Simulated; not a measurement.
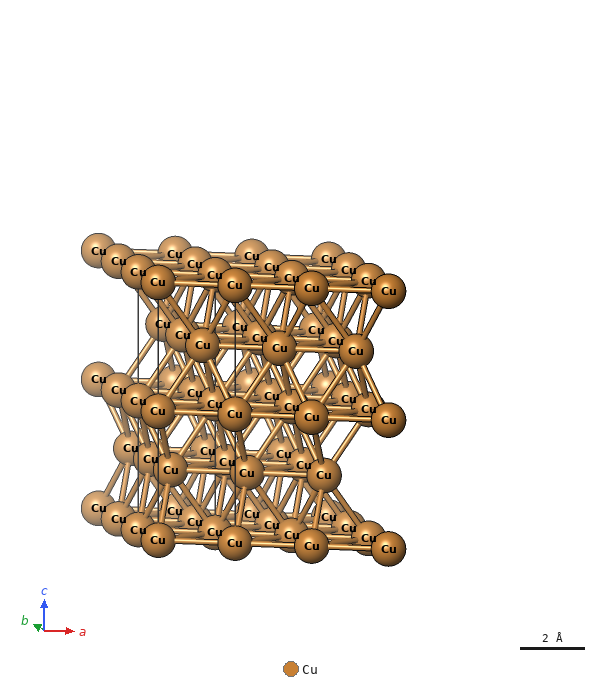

Reference structure: solid Cu (set up in P6_3/mmc). A ball-and-stick model of the cell of the calculation, repeated 3 × 3 × 1 with one cell outlined, seen slightly off an axis.

Theory: DFT PBEsol, scalar-relativistic, plane waves, PAW. Set-up: plane-wave cutoff 420 eV; occupations gaussian; smearing width 0.1 eV; no spin polarisation. The k-mesh is chosen for each cell (18×18×6, 12×12×4).

Now this is done to it. Every copper atom is replaced by strontium, which gives Sr. Cell and atoms are relaxed again (to zero pressure within 0.1 GPa, forces under 0.01 eV/Å).

> Predict the response.

The volume per atom goes from 11.32 to 52.12 Å³. Both are metals. The volume changes by +360.4 %, with a = b 2.520 → 4.190 Å (+66.3 %), c 8.235 → 13.712 Å (+66.5 %). The space group stays P6_3/mmc (No. 194).

The changed structure in the same view:

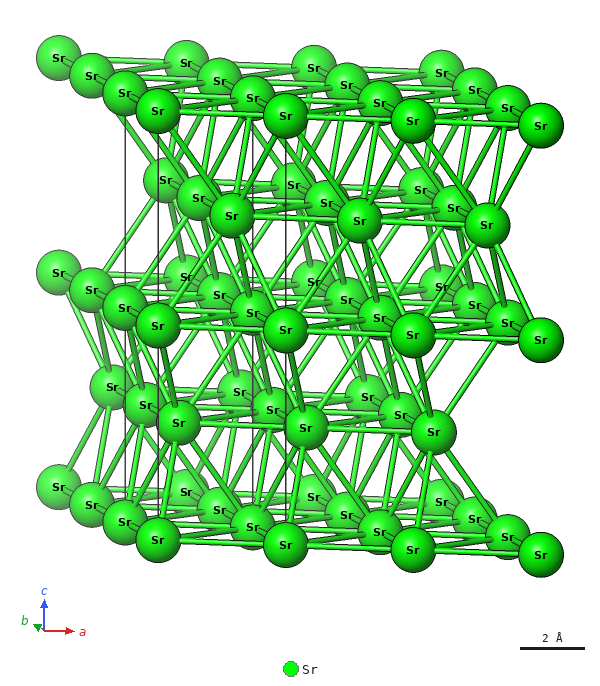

Of two of the runs behind this (PBEsol cell relaxation; inputs of 4 atoms), the shorter took 28 s of wall time and the longer 66 s, on one thread of AMD EPYC 9R45 (Zen 5) or Arm Neoverse V1. The hosts were shared, and the program was a development build.
